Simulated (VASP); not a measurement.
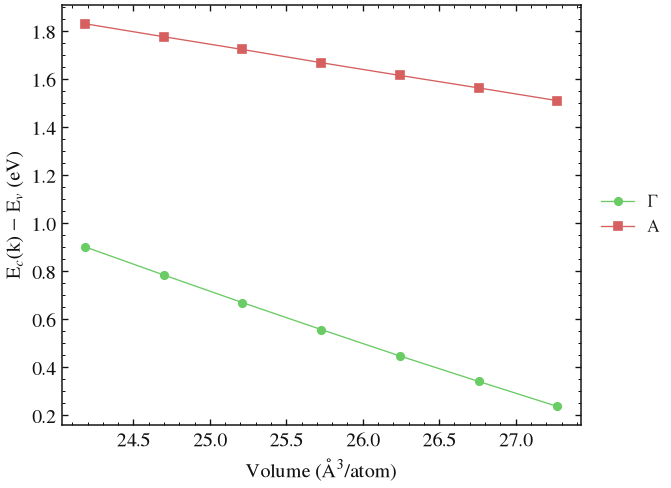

Lowest conduction level at each named k point, counted from the valence-band top at Γ.

System: wurtzite InP, space group P6_3mc (No. 186), 4 atoms in the cell. The cell is scaled at fixed shape and fractional positions. At 25.73 Å³/atom, a = 4.168 Å, c = 6.840 Å (hexagonal axes). VASP; PBEsol, VASP PAW PBE potentials, release 64 (In_d, P), no spin polarisation, no spin-orbit coupling, 7×7×4 k mesh, 520 eV cutoff.

How does each level move from 24.18 Å³/atom to 27.27 Å³/atom?

Γ falls by 0.66 eV and A falls by 0.32 eV.

What are the deformation potentials dE/d ln V?

Straight lines against ln V have slopes of −5.5 eV at Γ and −2.7 eV at A.

Which of these conduction levels is lowest, and does that change?

The lowest is the one at Γ, over the whole range, so among these points the gap stays direct.

The values:
```
       volume  Γ (eV)  A (eV)
24.18 Å³/atom    0.90    1.83
24.70 Å³/atom    0.78    1.78
25.21 Å³/atom    0.67    1.72
25.73 Å³/atom    0.56    1.67
26.24 Å³/atom    0.45    1.62
26.76 Å³/atom    0.34    1.56
27.27 Å³/atom    0.24    1.51
```

The PAW data sets were made with another functional. Spin-orbit coupling is left out, which matters for In. LDA, GGA and most meta-GGA functionals understate gaps. The usual form of InP is zincblende.

Wall-clock times with 4 atoms in the input: PBEsol single point, 77 s; PBEsol equation of state (6 runs), 80 to 98 s each. They ran on one MPI rank of Intel Xeon Platinum 8375C (Ice Lake). Launch command: `mpirun -np 1 vasp_std > vasp.out`. The times give a sense of scale, and aren't a controlled comparison. The hosts were shared with other jobs.
